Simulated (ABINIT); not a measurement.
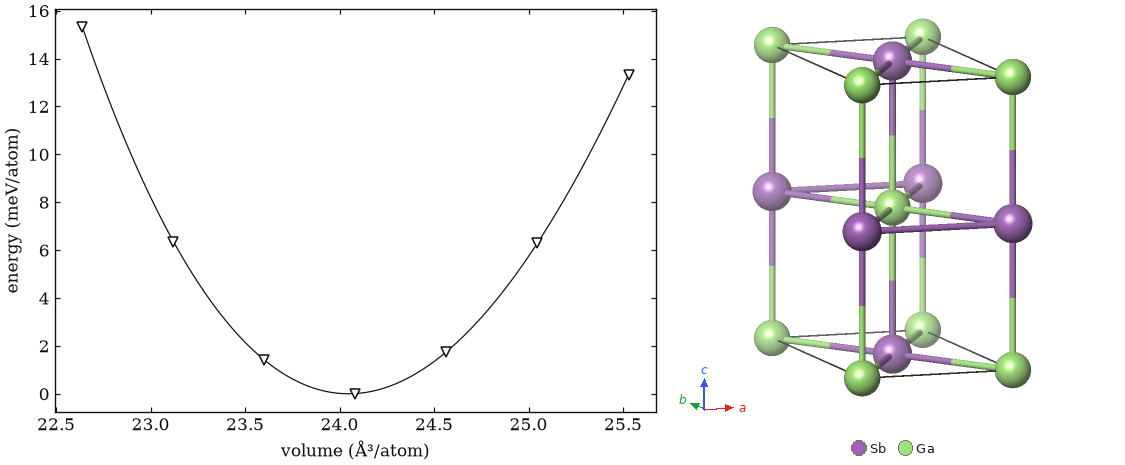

The picture above shows the energy against volume for GaSb, space group Immm (No. 71). The conventional cell is drawn beside the plot.

The given structure:
```xyz
2
Lattice="-1.5559 2.6750 2.8933 1.5559 -2.6750 2.8933 1.5559 2.6750 -2.8933" Properties=species:S:1:pos:R:3 pbc="T T T"
Sb    0.0000    0.0000    2.8933
Ga    0.0000    0.0000    0.0000
```

Method: plane-wave DFT, no spin polarisation; energies at scaled volumes of the given cell, shape and fractions fixed, counted from the fit's minimum, third-order Birch-Murnaghan fit (ABINIT 10.8.3). Level: PBE.

k mesh 10×10×10; occupations Fermi–Dirac; smearing width 0.05 eV; potentials JTH PAW PBE v2.0; wave cutoff 462.6 eV; program settings ecut fine grid 925.187 eV.

From this curve and the settings, what does the calculation give for the pressure at the same points?

The pressure falls from 3.43 GPa at volume 22.64 Å³/atom to −2.96 GPa at 25.53 Å³/atom, and changes sign near 23.94 Å³/atom.

```json
{"volume (Å³/atom)": "22.64", "pressure (GPa)": "3.43"}
{"volume (Å³/atom)": "23.12", "pressure (GPa)": "2.02"}
{"volume (Å³/atom)": "23.60", "pressure (GPa)": "0.77"}
{"volume (Å³/atom)": "24.08", "pressure (GPa)": "-0.34"}
{"volume (Å³/atom)": "24.57", "pressure (GPa)": "-1.32"}
{"volume (Å³/atom)": "25.05", "pressure (GPa)": "-2.19"}
{"volume (Å³/atom)": "25.53", "pressure (GPa)": "-2.96"}
```

Keep in mind: pressures at fixed basis lie under the slope of the energies; the atomic fractions, and in a volume scan the shape, are frozen while scaling, which makes layered, chain and framework solids too stiff.

The PBE equation of state behind this (2 atoms in its input) took 5.7 min of wall time on one thread of AMD EPYC 9R45 (Zen 5). Command: `abinit run.abi > log 2>&1`. The host was shared, so the time is rough.
